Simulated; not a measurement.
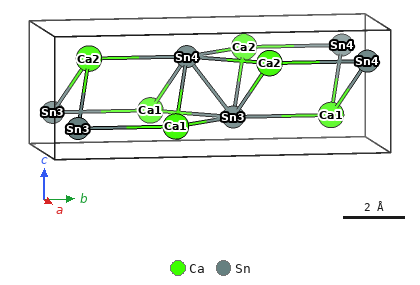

**Figure 1.** The input geometry (ball-and-stick view of the cell 2 times as large as that of the calculation, set on its symmetry axes, seen slightly off an axis; atoms are numbered from 1 in the order of the input). An atom can appear more than once, as a periodic image. Near neighbours in the periodic cell (some may lie outside the picture): Ca has 7 Sn at 3.25 to 3.36 Å; Sn has 7 Ca at 3.25 to 3.36 Å and 2 Sn at 2.59 Å.

## CaSn: geometry relaxation (part 1 of 2)

System: CaSn (Cmcm, 4 atoms in the cell).
Method: DFT PBEsol, scalar-relativistic, plane waves, PAW, no spin polarisation.

The structure was made by swapping elements on the sites of another compound; it need not be a known phase. It belongs to a series of runs on one base structure; here: Si -> Sn on all its sites, cell and atoms relaxed. Figures and captions count atoms from 1; the log counts them from 0 in places.

## The input
```yaml
crystal:
  lattice:
    - [2.3841519578, -5.6813491368, 0.0]
    - [2.3841519578, 5.6813491368, 0.0]
    - [0.0, 0.0, 4.1162486695]
  atoms:
    - { symbol: Ca, position: [0.6395288162, 0.3604711838, 0.25] }
    - { symbol: Ca, position: [0.3604711838, 0.6395288162, 0.75] }
    - { symbol: Sn, position: [0.930775887, 0.069224113, 0.25] }
    - { symbol: Sn, position: [0.069224113, 0.930775887, 0.75] }
basis:
  ecutwfc: 420
kpoints:
  mp_grid: { grid: [4, 4, 6] }
hamiltonian:
  xc: pbesol
scf:
  occupations: { method: gaussian, width: 0.1 }
output:
  forces: true
  stress: true
  eigenvalues: true
relax:
  adjacent_minimum: "off"
  f_tol: 0.05
  max_steps: 60
  cell: { stress_tol: 0.5 }
```

Run on 1 thread of Intel Xeon @ 2.50GHz (Skylake/Cascade Lake), 16 GiB of memory available, shared host.

Command:
```bash
dft run input.yaml --threads 1 --pin off --max-ram 2560MiB --backend cpu --events-out ev --progress --plain --runs-dir out
```

## Output
```
Engine: dft, x86_64-unknown-linux-gnu
Pseudopotentials: kind: paw
Pseudopotential: Ca, paw, valence charge 10, recommended cutoff 420 eV (normal), Ca.paw
Pseudopotential: Sn, paw, valence charge 14, recommended cutoff 420 eV (normal), Sn.paw
Functional definition: PBEsol
  exchange = pbesol_x
  correlation = pbesol_c
Crystal: 4 atoms, lattice volume = 111.511 Å³
Basis set: ecut = 420 eV, 2177 PW (Γ), exchange–correlation on 90×90×60 points (8 copies of the dense FFT grid, shifted against one another)
Bands: 29, of which v1, the nominal top of the filled ones, is band 24 counted from 1 (23 counted from 0)
Symmetry: 8 space group operations
Space group: Cmcm (ITA 63), of the structure as read, at distance tolerance 4.8e-5 Å
k-points: 28 of 96
Non-local potential: Ca, projectors of the file, l = 0: 3, l = 1: 2, l = 2: 2
Non-local potential: Sn, projectors of the file, l = 0: 2, l = 1: 2, l = 2: 2, l = 3: 2
PAW form: soft (Blöchl's): semilocal exchange-correlation on the pseudo side does not see the compensation charge
PAW frozen core: Ca, regenerated for the run's functional, and the local potential with it (the file was generated under x = pbe(κ = 0.804, μ = 0.2195149727645171), c = pbe(β = 0.06672455060314922))
PAW frozen core: Sn, regenerated for the run's functional, and the local potential with it (the file was generated under x = pbe(κ = 0.804, μ = 0.2195149727645171), c = pbe(β = 0.06672455060314922))
PAW one-centre angular grid: Ca, 110 points (default); XC on 64 Gauss nodes
PAW one-centre angular grid: Sn, 590 points (default); XC on 64 Gauss nodes
Initial density: superposition of atomic densities (neutral atoms: chi_scale 0, normalization atom), corrected by the library's trained network
Initial wavefunctions: pseudopotential atomic-orbital guess
Functional: x = pbesol(κ = 0.804, μ = 0.12345679012345678), c = pbesol(β = 0.046)
SCF iter   1: F=—  HF=-15489.159966 eV  |F-HF|=—  |Δ(HF+E_count)|=         —  Δρ=3.26e-3  dr2=8.02e-3  ethr=1.77e-3  ⟨swp⟩=10.4  Hψ=4527  notcnv=0
preconditioner: auto → Kerker (q_TF=auto, 2.371 Å⁻¹)  [metal: Δε(μ)=0.019 eV  Ē_g=18.744 eV  σ=0.100 eV  W_gap=0.10  n_scr=26 (ndim 8)  ℏωp=23.3 eV  f_vac=0.000  D(μ)=2.44/eV (n_scr^D=12)]
SCF iter   2: F=—  HF=-15489.158214 eV  |F-HF|=—  |Δ(HF+E_count)|=   1.75e-3  Δρ=1.55e-3  dr2=2.21e-3  ethr=1.67e-5  ⟨swp⟩=2.1  Hψ=1511  notcnv=0
SCF iter   3: F=—  HF=-15489.157821 eV  |F-HF|=—  |Δ(HF+E_count)|=   3.93e-4  Δρ=3.83e-4  dr2=2.46e-4  ethr=4.60e-6  ⟨swp⟩=2.0  Hψ=1399  notcnv=0
SCF iter   4: F=—  HF=-15489.157815 eV  |F-HF|=—  |Δ(HF+E_count)|=   6.51e-6  Δρ=9.57e-5  dr2=2.44e-5  ethr=5.12e-7  ⟨swp⟩=2.1  Hψ=958  notcnv=0
SCF iter   5: F=—  HF=-15489.157805 eV  |F-HF|=—  |Δ(HF+E_count)|=   9.53e-6  Δρ=3.10e-5  dr2=3.32e-6  ethr=5.09e-8  ⟨swp⟩=2.0  Hψ=941  notcnv=0
SCF iter   6: F=—  HF=-15489.157805 eV  |F-HF|=—  |Δ(HF+E_count)|=   4.76e-7  Δρ=9.32e-6  dr2=3.92e-7  ethr=6.91e-9  ⟨swp⟩=2.0  Hψ=912  notcnv=0
SCF iter   7: F=-15489.157805 eV  HF=-15489.157805 eV  |F-HF|=1.43e-8  |Δ(HF+E_count)|=   7.04e-8  Δρ=2.36e-6  dr2=1.96e-8  ethr=2.08e-10  ⟨swp⟩=9.4  Hψ=3747  notcnv=0
SCF 1 converged in 7 iterations: F = -15489.157805 eV  dr2 = 1.96e-8
  greatest PAW one-centre occupation: 0.995 electrons in one spin orbital (limit 2), on the Ca atom at site 1 (counted from 0), in its partial waves of l = 0
relax step   1: F+E_penalty+E_count = -15489.15780455 eV  Δ(F+E_penalty+E_count) = +0.000e0 eV  max|allowed force component| = 2.990e0 eV/Å  Δτ_max = 0.0000 Å  P = +5.619 GPa  Ω = 111.511 Å³  (7 SCF iters, dr2 threshold 1.00e-7 eV, accepted)
Crystal: 4 atoms, lattice volume = 115.497 Å³
Basis set: ecut = 420 eV, 2267 PW (Γ), exchange–correlation on 90×90×60 points (8 copies of the dense FFT grid, shifted against one another)
Initial density: handed on by an earlier stage of this run
Initial wavefunctions: those handed on with the density
iter 1 solved again at ethr=1.32e-4 eV; its pass at ethr=3.10e-3 eV (dr2=6.35e-2 eV) is discarded
SCF iter   1: F=—  HF=-15489.792481 eV  |F-HF|=—  |Δ(HF+E_count)|=         —  Δρ=9.01e-3  dr2=6.61e-2  ethr=1.32e-4  ⟨swp⟩=1.6  Hψ=5187  notcnv=0
preconditioner: auto → Resta (q_TF=auto, 2.357 Å⁻¹)  ε∞=2.5  [insulator: Δε(μ)=0.135 eV  Ē_g=18.559 eV  σ=0.100 eV  W_gap=0.63  n_scr=26 (ndim 8)  ℏωp=22.9 eV  f_vac=0.000  D(μ)=1.80/eV (n_scr^D=8)  ε∞_Penn≈2.5]
SCF iter   2: F=—  HF=-15489.776157 eV  |F-HF|=—  |Δ(HF+E_count)|=   1.63e-2  Δρ=4.58e-3  dr2=1.27e-2  ethr=1.32e-4  ⟨swp⟩=3.0  Hψ=1318  notcnv=0
SCF iter   3: F=—  HF=-15489.773171 eV  |F-HF|=—  |Δ(HF+E_count)|=   2.99e-3  Δρ=8.90e-4  dr2=6.26e-4  ethr=2.65e-5  ⟨swp⟩=2.0  Hψ=942  notcnv=0
SCF iter   4: F=—  HF=-15489.773112 eV  |F-HF|=—  |Δ(HF+E_count)|=   5.86e-5  Δρ=1.45e-4  dr2=2.09e-5  ethr=1.30e-6  ⟨swp⟩=2.0  Hψ=1258  notcnv=0
SCF iter   5: F=—  HF=-15489.773108 eV  |F-HF|=—  |Δ(HF+E_count)|=   4.03e-6  Δρ=2.00e-5  dr2=6.75e-7  ethr=4.35e-8  ⟨swp⟩=3.0  Hψ=1477  notcnv=0
SCF iter   6: F=-15489.773108 eV  HF=-15489.773108 eV  |F-HF|=9.27e-9  |Δ(HF+E_count)|=   5.10e-8  Δρ=6.01e-6  dr2=4.64e-8  ethr=8.33e-10  ⟨swp⟩=7.9  Hψ=3964  notcnv=0
SCF 2 converged in 6 iterations: F = -15489.773108 eV  dr2 = 4.64e-8
relax step   2: F+E_penalty+E_count = -15489.77310829 eV  Δ(F+E_penalty+E_count) = -6.153e-1 eV  max|allowed force component| = 1.750e-1 eV/Å  Δτ_max = 0.1950 Å  P = +0.659 GPa  Ω = 115.497 Å³  energy of the carried Pulay correction = -4.697e-4 eV  (6 SCF iters, dr2 threshold 4.00e-7 eV, accepted)
Crystal: 4 atoms, lattice volume = 117.697 Å³
Basis set: ecut = 420 eV, 2283 PW (Γ), exchange–correlation on 90×90×60 points (8 copies of the dense FFT grid, shifted against one another)
iter 1 solved again at ethr=4.81e-5 eV; its pass at ethr=3.10e-3 eV (dr2=2.31e-2 eV) is discarded
SCF iter   1: F=—  HF=-15489.801898 eV  |F-HF|=—  |Δ(HF+E_count)|=         —  Δρ=2.47e-3  dr2=2.35e-2  ethr=4.81e-5  ⟨swp⟩=1.5  Hψ=5065  notcnv=0
preconditioner: auto → Kerker (q_TF=auto, 2.349 Å⁻¹)  [metal: Δε(μ)=0.041 eV  Ē_g=18.581 eV  σ=0.100 eV  W_gap=0.22  n_scr=26 (ndim 8)  ℏωp=22.7 eV  f_vac=0.000  D(μ)=2.06/eV (n_scr^D=8)]
SCF iter   2: F=—  HF=-15489.798497 eV  |F-HF|=—  |Δ(HF+E_count)|=   3.40e-3  Δρ=1.57e-3  dr2=1.12e-2  ethr=4.81e-5  ⟨swp⟩=1.0  Hψ=812  notcnv=0
SCF iter   3: F=—  HF=-15489.795599 eV  |F-HF|=—  |Δ(HF+E_count)|=   2.90e-3  Δρ=3.21e-4  dr2=3.21e-4  ethr=2.33e-5  ⟨swp⟩=2.0  Hψ=1036  notcnv=0
SCF iter   4: F=—  HF=-15489.795575 eV  |F-HF|=—  |Δ(HF+E_count)|=   2.43e-5  Δρ=1.44e-4  dr2=3.35e-5  ethr=6.68e-7  ⟨swp⟩=2.4  Hψ=1295  notcnv=0
SCF iter   5: F=—  HF=-15489.795575 eV  |F-HF|=—  |Δ(HF+E_count)|=   5.45e-7  Δρ=3.29e-5  dr2=3.07e-6  ethr=6.98e-8  ⟨swp⟩=2.6  Hψ=1276  notcnv=0
SCF iter   6: F=-15489.795575 eV  HF=-15489.795575 eV  |F-HF|=3.78e-8  |Δ(HF+E_count)|=   5.68e-7  Δρ=1.30e-5  dr2=2.49e-7  ethr=8.33e-10  ⟨swp⟩=8.3  Hψ=4056  notcnv=0
SCF 3 converged in 6 iterations: F = -15489.795575 eV  dr2 = 2.49e-7
relax step   3: F+E_penalty+E_count = -15489.79557455 eV  Δ(F+E_penalty+E_count) = -2.247e-2 eV  max|allowed force component| = 7.716e-2 eV/Å  Δτ_max = 0.0331 Å  P = -0.069 GPa  Ω = 117.697 Å³  energy of the carried Pulay correction = -7.220e-4 eV  (6 SCF iters, dr2 threshold 4.00e-7 eV, accepted)
Crystal: 4 atoms, lattice volume = 117.502 Å³
iter 1 solved again at ethr=3.86e-6 eV; its pass at ethr=3.10e-3 eV (dr2=1.85e-3 eV) is discarded
SCF iter   1: F=—  HF=-15489.797512 eV  |F-HF|=—  |Δ(HF+E_count)|=         —  Δρ=7.54e-4  dr2=2.31e-3  ethr=3.86e-6  ⟨swp⟩=3.7  Hψ=4782  notcnv=0
preconditioner: auto → Kerker (q_TF=auto, 2.350 Å⁻¹)  [metal: Δε(μ)=0.044 eV  Ē_g=18.550 eV  σ=0.100 eV  W_gap=0.24  n_scr=26 (ndim 8)  ℏωp=22.7 eV  f_vac=0.000  D(μ)=2.11/eV (n_scr^D=8)]
SCF iter   2: F=—  HF=-15489.797138 eV  |F-HF|=—  |Δ(HF+E_count)|=   3.74e-4  Δρ=4.45e-4  dr2=9.59e-4  ethr=3.86e-6  ⟨swp⟩=1.0  Hψ=813  notcnv=0
SCF iter   3: F=—  HF=-15489.796886 eV  |F-HF|=—  |Δ(HF+E_count)|=   2.53e-4  Δρ=8.20e-5  dr2=4.33e-5  ethr=2.00e-6  ⟨swp⟩=2.1  Hψ=1005  notcnv=0
SCF iter   4: F=—  HF=-15489.796878 eV  |F-HF|=—  |Δ(HF+E_count)|=   7.03e-6  Δρ=4.19e-5  dr2=3.72e-6  ethr=9.02e-8  ⟨swp⟩=2.1  Hψ=1018  notcnv=0
SCF iter   5: F=-15489.796878 eV  HF=-15489.796878 eV  |F-HF|=4.54e-8  |Δ(HF+E_count)|=   3.44e-7  Δρ=1.06e-5  dr2=1.70e-7  ethr=7.75e-10  ⟨swp⟩=5.4  Hψ=3940  notcnv=0
SCF 4 converged in 5 iterations: F = -15489.796878 eV  dr2 = 1.70e-7
relax step   4: F+E_penalty+E_count = -15489.79687809 eV  Δ(F+E_penalty+E_count) = -1.304e-3 eV  max|allowed force component| = 3.103e-2 eV/Å  Δτ_max = 0.0116 Å  P = -0.017 GPa  Ω = 117.502 Å³  energy of the carried Pulay correction = -6.998e-4 eV  (5 SCF iters, dr2 threshold 3.72e-7 eV, accepted)
Initial wavefunctions: pseudopotential atomic-orbital guess (no wavefunctions were taken with the density)
iter 1 solved again at ethr=1.05e-7 eV; its pass at ethr=3.10e-3 eV (dr2=5.03e-5 eV) is discarded
SCF iter   1: F=—  HF=-15489.797456 eV  |F-HF|=—  |Δ(HF+E_count)|=         —  Δρ=4.51e-5  dr2=5.37e-7  ethr=1.05e-7  ⟨swp⟩=4.5  Hψ=7053  notcnv=0
preconditioner: auto → Kerker (q_TF=auto, 2.350 Å⁻¹)  [metal: Δε(μ)=0.053 eV  Ē_g=18.551 eV  σ=0.100 eV  W_gap=0.29  n_scr=26 (ndim 8)  ℏωp=22.7 eV  f_vac=0.000  D(μ)=2.10/eV (n_scr^D=8)]
SCF iter   2: F=—  HF=-15489.797458 eV  |F-HF|=—  |Δ(HF+E_count)|=   2.12e-6  Δρ=2.31e-5  dr2=2.02e-7  ethr=1.12e-9  ⟨swp⟩=2.1  Hψ=1239  notcnv=0
SCF iter   3: F=—  HF=-15489.797458 eV  |F-HF|=—  |Δ(HF+E_count)|=   1.23e-7  Δρ=5.22e-6  dr2=4.00e-8  ethr=4.22e-10  ⟨swp⟩=2.8  Hψ=1253  notcnv=0
SCF iter   4: F=—  HF=-15489.797458 eV  |F-HF|=—  |Δ(HF+E_count)|=  3.82e-11  Δρ=1.32e-6  dr2=5.36e-9  ethr=8.33e-11  ⟨swp⟩=2.0  Hψ=901  notcnv=0
SCF iter   5: F=-15489.797458 eV  HF=-15489.797458 eV  |F-HF|=1.38e-10  |Δ(HF+E_count)|=  4.24e-10  Δρ=2.82e-7  dr2=1.93e-10  ethr=8.33e-12  ⟨swp⟩=7.0  Hψ=3142  notcnv=0
SCF 5 converged in 5 iterations: F = -15489.797458 eV  dr2 = 1.93e-10
relax step   5: F+E_penalty+E_count = -15489.79745838 eV  Δ(F+E_penalty+E_count) = -5.803e-4 eV  max|allowed force component| = 3.050e-2 eV/Å  Δτ_max = 0.0000 Å  P = -0.022 GPa  Ω = 117.502 Å³  stress off target by 1.05e-1 GPa  SCF on the basis re-selected at this cell (its energy is not comparable with the rows above)  (5 SCF iters)
```

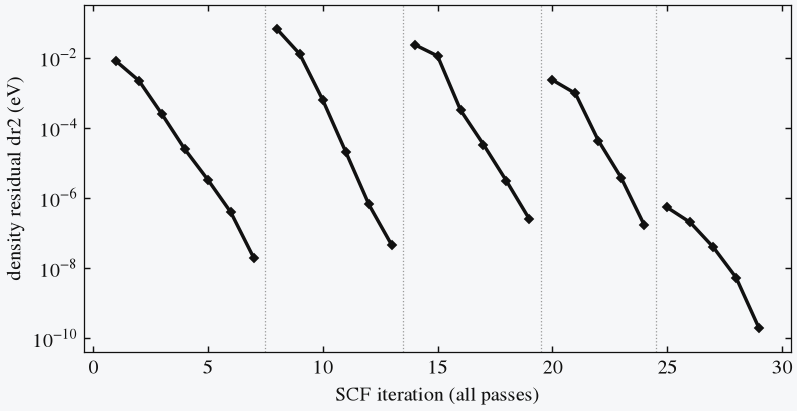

**Figure 2.** Convergence of the self-consistent field: density residual dr2 against the SCF iteration. The dotted lines part the SCF passes of the relaxation: geometry steps, rejected trials and re-solves on a re-selected basis. The 5 passes take 5 to 7 iterations each, 29 in all.

The PBEsol cell relaxation behind this (4 atoms in its input) took 27 s of wall time on one thread of Intel Xeon Platinum 8175M (Skylake/Cascade Lake). The machine was shared with other jobs. The program was a development build.
